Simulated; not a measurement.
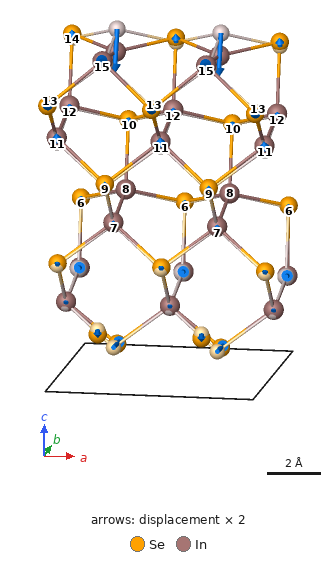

This is a relaxation of a slab of composition InSe (cut from the R3m phase). The starting structure is drawn faded, the final one solid; blue arrows show the displacements, 2 times their true length.

The picture is a ball-and-stick view of the 2 × 1 repeat of the cell, outlined in the plane, without the vacuum (origin shifted), seen slightly off an axis.

Case: (0 1 2) slab, atoms relaxed. The slab is the (0 1 2) face of InSe.

Theory: DFT PBE+D3(BJ), scalar-relativistic, plane waves, PAW. Settings: plane-wave cutoff 420 eV; k-point mesh 9 × 4 × 1; occupations gaussian; smearing width 0.05 eV; no spin polarisation; dipole correction; atoms relaxed in a fixed cell; force threshold 0.02 eV/Å; at most 60 steps.

Q: What did the optimiser do to the structure, and how much energy did it gain?

A: After 19 accepted moves (21 points after the start) the energy has fallen by 0.655 eV per cell of the calculation. Largest force component: 1.1 eV/Å at the start, 0.014 eV/Å at the end. The line search rejected the trial steps at points 16, 18 of the run, counted from 0. The largest move relative to the layer's centre is that of an In atom, 0.87 Å at 19° to the normal (−c side). By element the largest moves are In 0.87 Å, Se 0.79 Å. The cell doesn't change. Some distances before and after: In–In 2.793 → 3.041 Å, In–In 2.793 → 2.919 Å, In–Se 2.660 → 2.541 Å, In–Se 2.661 → 2.751 Å. Among the angles between lasting bonds that change: In–Se–In 98.6° → 77.4°, Se–In–In 118.8° → 101.1°, Se–In–In 118.8° → 101.9°.

The PBE+D3(BJ) relaxation behind this (16 atoms in its input) took 30 min of wall time on 2 threads of Intel Xeon 6975P-C (Granite Rapids), with a peak memory of 2.6 GiB. Command: `dft run input.yaml --threads 2 --pin off --max-ram 5120MiB --backend cpu --events-out ev --progress --plain --runs-dir out`. The host was shared, so the time is rough. The program was a development build.
